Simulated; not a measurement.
**A series of single points on SnSe**

System: SnSe (I4/mmm, 2 atoms in the cell).
Method: DFT LDA, scalar-relativistic, plane waves, PAW, no spin polarisation.

The 9 runs differ only in the geometry, by a strain of the cell at fixed fractional positions. Against run 5, the strain is εxx = η. The structure derives from an entry of the Crystallography Open Database.

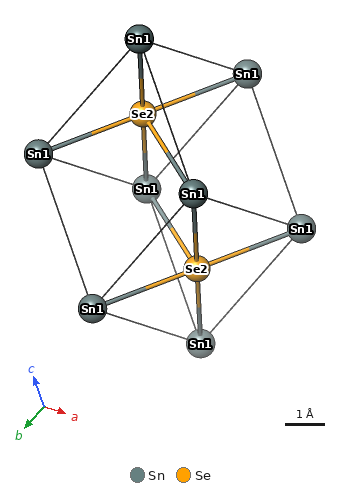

Figure 1. The structure of run 5 (ball-and-stick view of the reduced cell, seen at an oblique angle; atoms are numbered from 1 in the order of the input).

### Input of run 5
```yaml
crystal:
  lattice:
    - [0.0, 3.01, 3.01]
    - [3.05515, 0.0, 3.01]
    - [3.05515, 3.01, 0.0]
  atoms:
    - { symbol: Sn, position: [0.0, 0.0, 0.0] }
    - { symbol: Se, position: [0.5, 0.5, 0.5] }
basis:
  ecutwfc: 350.0
kpoints:
  mp_grid: { grid: [8, 8, 8] }
hamiltonian:
  xc: lda
scf:
  occupations: { method: gaussian, width: 0.05 }
output:
  forces: true
  stress: true
  eigenvalues: true
```

Command:
```bash
dft run input.yaml --threads 1 --pin off --max-ram 2560MiB --backend cpu --events-out ev --progress --plain --runs-dir out
```

Run 2 differs from it as follows:
```diff
-    - [3.05515, 0.0, 3.01]
-    - [3.05515, 3.01, 0.0]
+    - [2.87455, 0.0, 3.01]
+    - [2.87455, 3.01, 0.0]
```

### Results, with one run withheld

| run | strain parameter η (%) | free energy per atom, from the lowest run given (meV) | pressure (GPa) | gap on the mesh (eV) |
| --- | --- | --- | --- | --- |
| 1 | −7.3892 | 19.67 | 0.51 | 0.66 |
| 2 | −5.9113 | ? | ? | ? |
| 3 | −4.4335 | 0.00 | −1.73 | 0.73 |
| 4 | −2.9557 | 0.65 | −2.61 | 0.68 |
| 5 | 0.0000 | 17.46 | −3.97 | 0.55 |
| 6 | 1.4778 | 31.79 | −4.49 | 0.51 |
| 7 | 2.9557 | 49.04 | −4.92 | 0.48 |
| 8 | 3.6946 | 58.55 | −5.10 | 0.46 |
| 9 | 4.4335 | 68.56 | −5.26 | 0.45 |

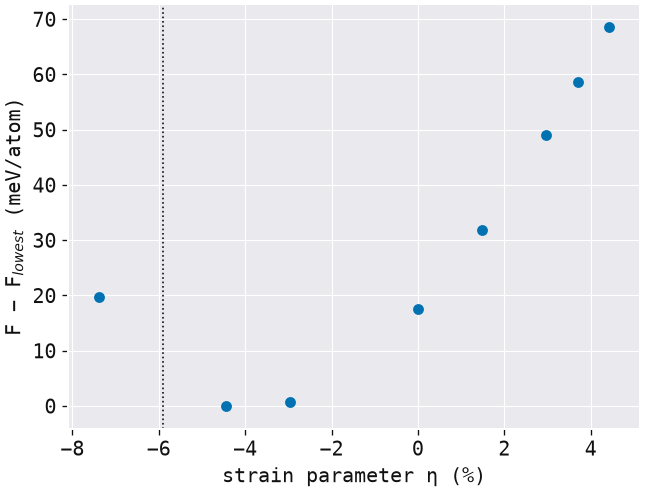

Figure 2. Free energy per atom of the runs given; the dotted line marks run 2.

Estimate the energy of run 2 from the others.

A cubic polynomial in the coordinate, fitted to the 8 runs given, misses them by at most 0.13 meV per atom. With x = η + 0.2771, it reads F = 15.009 + 8.1395 x + 0.90172 x² − 0.046997 x³ (meV per atom). At run 2 it gives 6.18 meV per atom, and the run itself gives 5.94. The fit has its minimum at η = −3.8130 %. The gap on the mesh lies between 0.45 eV (run 9) and 0.73 eV (run 2); run 2 has 0.73 eV. These are gaps of this functional on this mesh, which can miss the band edges; they aren't the measured gap.

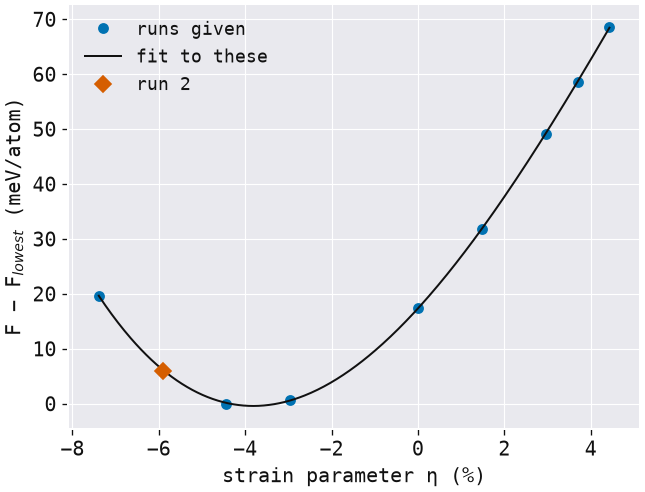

Figure 3. The fit and the withheld run.

### Output, shortened to warnings, some set-up lines, iterations and results (run 2)
```
Warning: basis.ecutwfc = 350 eV is below the records' recommended 420 eV, and the density's cutoff is lower with it unless basis.ecutrho_ratio is high enough to keep the records' density cutoff: compare with a run at a higher cutoff
Basis set: ecut = 350 eV, 773 PW (Γ)
Symmetry: 16 space group operations
k-points: 59 of 512
Initial density: superposition of atomic densities (neutral atoms: chi_scale 0, normalization atom), corrected by the library's trained network
[...]
SCF iter   1: F=—  HF=-11263.625339 eV  |F-HF|=—  |Δ(HF+E_count)|=         —  Δρ=5.25e-3  dr2=7.38e-3  ethr=1.77e-3  ⟨swp⟩=6.1  Hψ=5390  notcnv=0
SCF iter   2: F=—  HF=-11263.620800 eV  |F-HF|=—  |Δ(HF+E_count)|=   4.54e-3  Δρ=2.09e-3  dr2=9.84e-4  ethr=2.46e-5  ⟨swp⟩=2.1  Hψ=2298  notcnv=0
SCF iter   3: F=—  HF=-11263.620478 eV  |F-HF|=—  |Δ(HF+E_count)|=   3.23e-4  Δρ=3.72e-4  dr2=1.48e-4  ethr=3.28e-6  ⟨swp⟩=2.0  Hψ=1692  notcnv=0
SCF iter   4: F=—  HF=-11263.620431 eV  |F-HF|=—  |Δ(HF+E_count)|=   4.69e-5  Δρ=1.63e-4  dr2=7.87e-6  ethr=4.93e-7  ⟨swp⟩=2.5  Hψ=1733  notcnv=0
SCF iter   5: F=—  HF=-11263.620428 eV  |F-HF|=—  |Δ(HF+E_count)|=   2.12e-6  Δρ=3.04e-5  dr2=2.31e-7  ethr=2.62e-8  ⟨swp⟩=2.0  Hψ=2006  notcnv=0
SCF iter   6: F=-11263.620428 eV  HF=-11263.620428 eV  |F-HF|=1.12e-9  |Δ(HF+E_count)|=   9.35e-8  Δρ=8.43e-6  dr2=2.06e-8  ethr=3.33e-10  ⟨swp⟩=5.1  Hψ=5077  notcnv=0
SCF 1 converged in 6 iterations: F = -11263.620428 eV  dr2 = 2.06e-8
SCF converged after 6 iterations
Free energy (F): -11263.620428 eV
Harris-Foulkes:  -11263.620428 eV  (|F-HF|=1.12e-9)
Internal energy: -11263.620428 eV  (E = F + TS)
E sigma→0 (E₀):  -11263.620428 eV
Fermi energy:    9.662977 eV
--- Per-component energies (eV) ---
  E_band       = -469.238175
  E_kinetic    = 305.961936
  E_local      = -3266.559545  (includes V_loc(G=0)·N_el)
  E_nonlocal   = -617.518821
  E_hartree    = 1721.593414
  E_xc         = -483.901254
  E_vxc        = -198.404068  (∫ρ·V_xc dr)
  E_paw        = -5818.299789  (= ΣΔE_a)
  E_vpaw       = -135.909323  (= ΣTr[D̂ρ^β])
  E_aug_tail   = 0.000774  (compensation charges beyond the density's cutoff)
  E_ewald      = -3107.539405
  E_core_change = 2.642261  (= ΣΔE_core)
  E_smearing   = -0.000000  (= −TS)
  E_closure    = 0.000000  (closes the sum)
  Σ components = -11263.620428   (vs F -11263.620428, Δ=0.00e0)
--- Forces (eV/Å), atoms counted from 1 ---
  atom   1  Sn     0.00000000    -0.00000000     0.00000000
  atom   2  Se     0.00000000     0.00000000     0.00000000
  max |Σ_I F_I| component: 1.26e-29 eV/Å
--- Stress (GPa, compression-positive) ---
        3.771276       0.000000       0.000000
        0.000000      -2.922790       0.000000
        0.000000       0.000000      -2.922790
  P = ⅓ Tr σ = -0.6914 GPa (-6.914 kbar)
```

Warnings of the run: the cutoff is below the recommended one.

Time and hardware: 9 timed runs behind this (LDA single point; inputs of 2 atoms) needed 2.1 to 2.9 s of wall time each (median 2.6 s), on one thread of AMD EPYC 7R13 (Zen 3). The hosts were shared, so the times are rough. The program was a development build.
